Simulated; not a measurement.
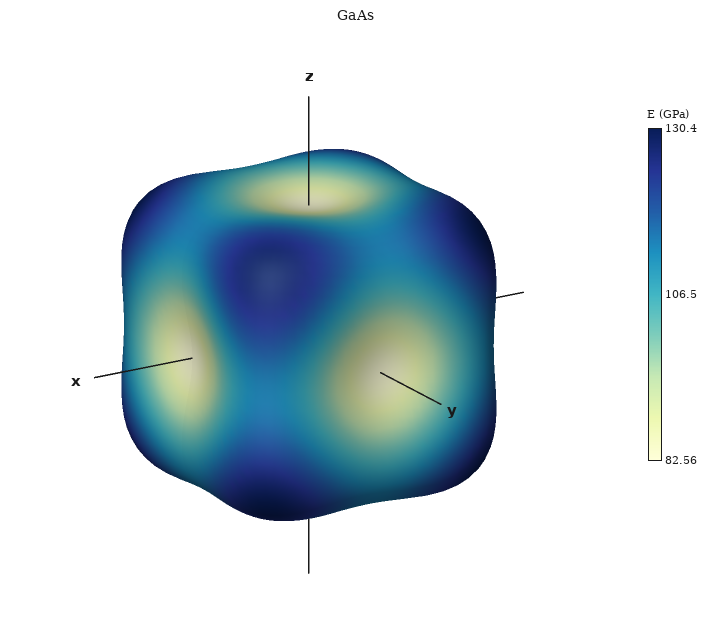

Plotted: Young's modulus as a surface whose radius and colour give its value in each direction for GaAs, space group F-43m (No. 216).

Structure:
```yaml
crystal:
  lattice:
    - [0.00000, 2.82685, 2.82685]
    - [2.82685, 0.00000, 2.82685]
    - [2.82685, 2.82685, 0.00000]
  atoms:
    - { symbol: As, position: [0.75000, 0.75000, 0.75000] }
    - { symbol: Ga, position: [0.00000, 0.00000, 0.00000] }
```

How it was computed, with an electronic-structure code: plane-wave DFT, no spin polarisation; elastic constants in Voigt order on the axes of the given cell. Level: LDA.

- k mesh: 7×7×7
- occupations: fixed
- potentials: built-in PAW
- wave cutoff: 420 eV
- density cutoff: 1680 eV
- program settings: xc grid level 1

**How anisotropic is Young's modulus?**

Over all directions E runs from 83 to 130 GPa, a ratio of 1.58.

**What is E along the Cartesian axes and along their diagonal?**

E is 83 GPa along x, y and z alike, and 130 GPa along the body diagonal x + y + z.

The LDA elastic-constant run behind this (2 atoms in its input) needed 11 s of wall time on 2 threads of Intel Xeon Platinum 8581C (Emerald Rapids), with a peak memory of 0.46 GiB. The host was shared, and the program was a development build.
